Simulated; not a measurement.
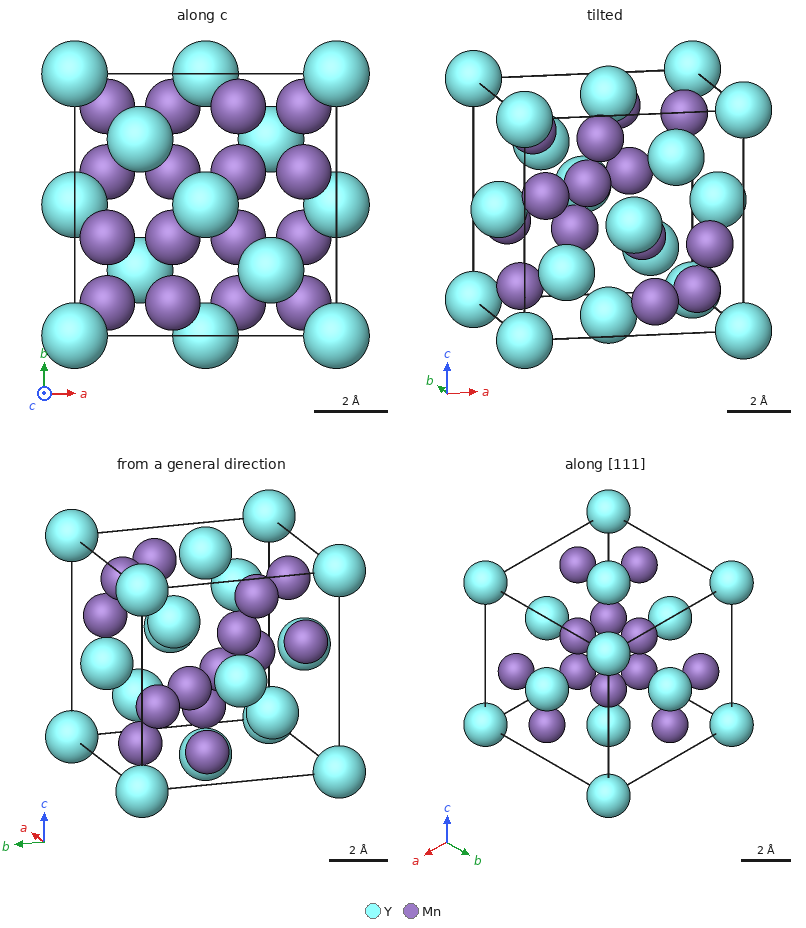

Spheres-only drawing of the structure, looking along the c axis, slightly off an axis, from a general direction and along [111]. The conventional unit cell is outlined; an atom on or near a face, edge or corner is repeated at each equivalent position.

Find the formula by counting the atoms in the cell.

YMn$_{2}$. The cell holds 8 Y, 16 Mn, counting shared atoms by their share.

What kind of lattice is this?

Face-centred cubic.

What is the Hermann-Mauguin symbol of the space group?

Fd-3m (No. 227), with Y on 8a and Mn on 16d.

Name the structure type.

Cubic Laves phase (C15, MgCu₂ type).

It derives from a structure as deposited in the Crystallography Open Database. Earlier steps of the study, as a rule a relaxation of our own, may have changed the cell and positions, so they can lie some per cent off the listed ones. It went into a calculation with the program.

At this level of theory the run's own cell isn't at rest (compressed, at 7 GPa), so its distances can differ from those at equilibrium, the more so the softer the solid.

Run time: the PBE single point behind this (6 atoms in its input) took 13 min on one thread of Arm Neoverse V1, with a peak memory of 1.9 GiB. Command: `dft run input.yaml --threads 1 --pin off --max-ram 2560MiB --backend cpu --events-out ev --progress --plain --runs-dir out`. The host was shared, and the program was a development build.
